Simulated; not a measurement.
System: S on a slab of content ScAl₂.

The given structure:
```
CELL_PARAMETERS angstrom
5.36450 0.00000 0.00000
-2.68230 4.64580 0.00000
0.00000 0.00000 24.11770
ATOMIC_POSITIONS crystal
Al 0.83333 0.16667 0.35244
Al 0.83333 0.66667 0.35244
Al 0.33333 0.16667 0.35244
Sc 0.33333 0.66667 0.42054
Al 0.66667 0.33333 0.44325
Sc 0.00000 0.00000 0.46595
Al 0.49909 0.50091 0.53577
Al 0.49909 0.99819 0.53577
Al 0.00181 0.50091 0.53577
Sc 0.00000 0.00000 0.59871
Al 0.33333 0.66667 0.63501
Sc 0.66667 0.33333 0.64017
```

Calculation: energy and height of an adatom over a grid of places on the top face of the given rigid slab, only its height relaxed, places count in fractions of the surface's own cell from its highest atom, energies count from the lowest place, plane waves with PAW datasets, Γ-centred k mesh. Level: PBE, no spin polarisation.

```json
{"setting": "wave cutoff", "value": "420 eV"}
{"setting": "k mesh", "value": "6×6×1"}
{"setting": "occupations", "value": "Gaussian"}
{"setting": "smearing width", "value": "0.1 eV"}
{"setting": "boundary", "value": "dipole corrected"}
{"setting": "surface cell", "value": "(1, 1)"}
```

Describe the result: the energy of the adatom over the surface cell, seen from above.

The lowest grid place is (0, 0.5) in fractions of the surface cell, with the adatom 1.34 Å high, and (0.5, 0) is as low within 0.02 eV, and (0.5, 0.5) is as low within 0.02 eV; the highest is (0, 0), 2.08 eV above it, at a height of 2.22 Å. The adsorption energy at the lowest place is −5.66 eV, counted from the clean slab and the free adsorbate.

Energy above the lowest place (eV); rows: first fraction, columns: second fraction:
|  | 0 | 0.25 | 0.5 | 0.75 |
| --- | --- | --- | --- | --- |
| 0 | 2.08 | 1.04 | 0.00 | 1.04 |
| 0.25 | 1.04 | 1.04 | 0.23 | 0.23 |
| 0.5 | 0.00 | 1.29 | 0.00 | 0.23 |
| 0.75 | 1.04 | 1.29 | 1.29 | 1.04 |

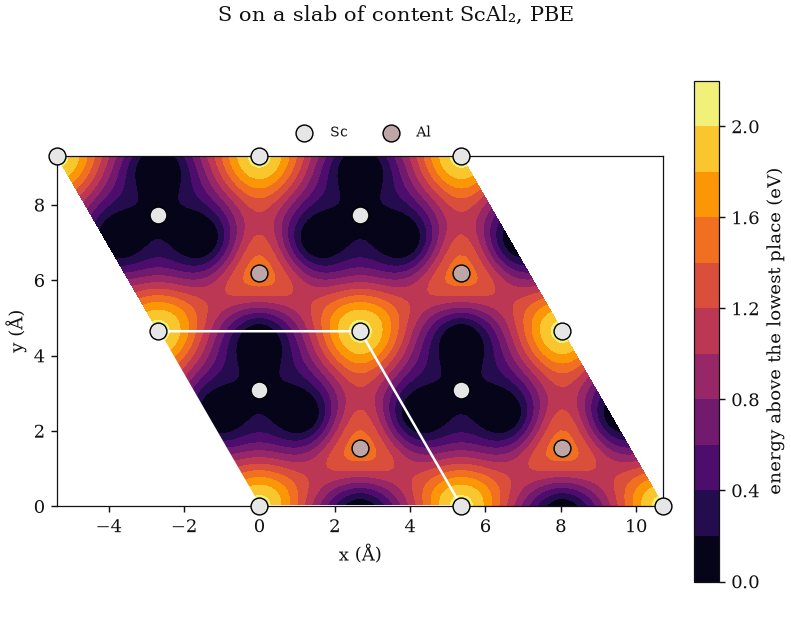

The map is interpolated from a 4×4 grid and repeated; circles mark the atoms within 1 Å of the top, the white lines the surface cell, whose origin is the highest atom.

Caveats: xc potential rough in thin density.

Run times: 6 timed runs behind this (PBE relaxation; inputs of 12 to 13 atoms) needed 22 s to 1.8 min of wall time each (median 47 s), on 2 threads of Intel Xeon 6975P-C (Granite Rapids). Launch command: `dft run input.yaml --threads 2 --pin off --max-ram 5120MiB --backend cpu --events-out ev --progress --plain --runs-dir out`. The hosts were shared, so the times are rough. The program was a development build.
